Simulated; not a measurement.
System: zincblende InSb, space group F-43m, 2 atoms in the primitive cell. The cell is scaled uniformly. PBEsol, all-electron LAPW, no spin polarisation, no spin-orbit coupling, 9×9×9 k mesh, Fermi-Dirac smearing of 0.05 eV.

At 34.32 Å³/atom the lowest conduction level lies −0.32 eV (Γ) above the valence top at Γ.

### How does this level move from 32.62 Å³/atom to 36.02 Å³/atom?

Γ falls by 0.56 eV. A straight line against ln V has a slope of −5.6 eV at Γ.

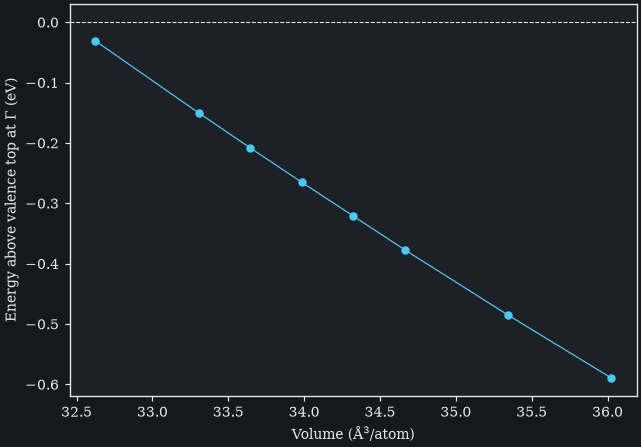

Lowest conduction level at Γ, counted from the valence-band top at Γ. A negative value at Γ means that the s-like level, then filled, lies under the p-like triplet: the bands are inverted and there is no gap.

| volume | Γ (eV) | pressure (GPa) |
| --- | --- | --- |
| 32.62 Å³/atom | −0.03 | 3.0 |
| 33.30 Å³/atom | −0.15 | 1.9 |
| 33.64 Å³/atom | −0.21 | 1.3 |
| 33.98 Å³/atom | −0.27 | 0.9 |
| 34.32 Å³/atom | −0.32 | 0.4 |
| 34.66 Å³/atom | −0.38 | 0.0 |
| 35.34 Å³/atom | −0.49 | −0.8 |
| 36.02 Å³/atom | −0.59 | −1.5 |

Spin-orbit coupling is left out, which matters for Sb and In. Measured InSb has a positive gap at its own volume; this functional understates it.

Run times: 8 timed runs behind this (inputs of 2 atoms) needed 23 to 43 s of wall time each (median 40 s), on one thread of Arm Neoverse V1 or Intel Xeon Platinum 8488C (Sapphire Rapids). Launch command: `dft run input.yaml --threads 1 --pin off --max-ram 3072MiB --backend cpu --events-out ev --progress --plain --runs-dir out`. The hosts were shared, and the program was a development build.
